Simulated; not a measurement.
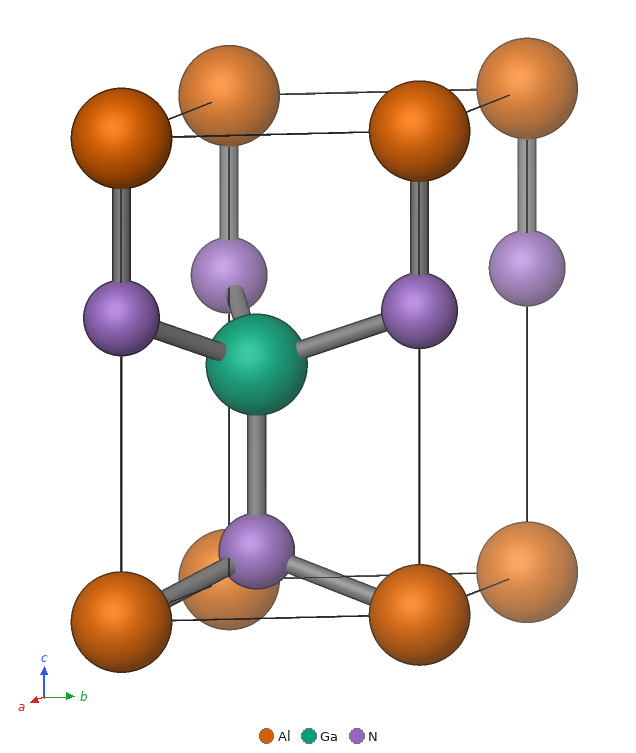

An orthographic ball-and-stick view of the structure, slightly off an axis. Atoms at the boundary of the conventional unit cell (the box) are drawn once for each face, edge or corner they touch. Cell: a = 3.17 Å, b = 3.17 Å, c = 5.14 Å, α = 90.00°, β = 90.00°, γ = 120.00°.

Its origin is a structure listed in the Materials Project. Earlier steps of the study, as a rule a relaxation of our own, may have changed the cell and positions, so they can lie some per cent off the listed ones. It went into a calculation with the program.

Describe the arrangement of the atoms.

Its composition is AlGaN₂. Space group: P3m1 (No. 156). Lattice: primitive hexagonal. Counting shared atoms by their share gives 1 Al, 1 Ga, 2 N, or 4 atoms. Al bonds to four N in a tetrahedral arrangement at about 1.9 Å. Around each Ga lie four N in a tetrahedral arrangement at about 2.0 Å. N takes two kinds of site: 1c with three Al and one Ga in a tetrahedral arrangement (about 1.9 Å to Al, 2.0 Å to Ga); 1a with three Ga and one Al in a tetrahedral arrangement (about 2.0 Å to Ga, 1.9 Å to Al). The bonds build a three-dimensional framework.

Computational set-up: DFT PBEsol, scalar-relativistic, plane waves, PAW, a 420 eV plane-wave basis, the zone sampled with 12×12×6 points, Gaussian smearing of 0.02 eV, no spin polarisation.

Classify it as metallic or gapped, with the value.

A semiconductor at this level, with a gap of 2.63 eV, direct.

What net charge does each kind of atom have (Bader)?

Al +2.42 e; Ga +1.53 e; N -2.19 to -1.76 e.

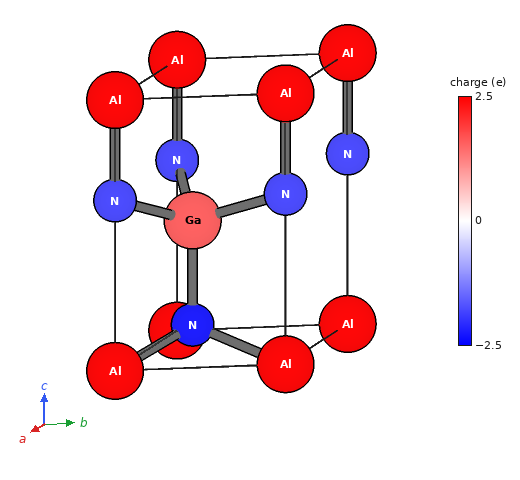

The atoms coloured by those charges. The run's cell of 4 atoms is drawn.

Does the calculation find this structure at rest?

No. The largest force is 0.13 eV/Å, on N. The pressure is -4.7 GPa, so the cell would contract.

The PBEsol single point behind this (4 atoms in its input) needed 47 s of wall time on one thread of Intel Xeon 6975P-C (Granite Rapids), with a peak memory of 0.48 GiB. Command: `dft run input.yaml --threads 1 --pin off --max-ram 2560MiB --backend cpu --events-out ev --progress --plain --runs-dir out`. The host was shared, so the time is rough. The program was a development build.
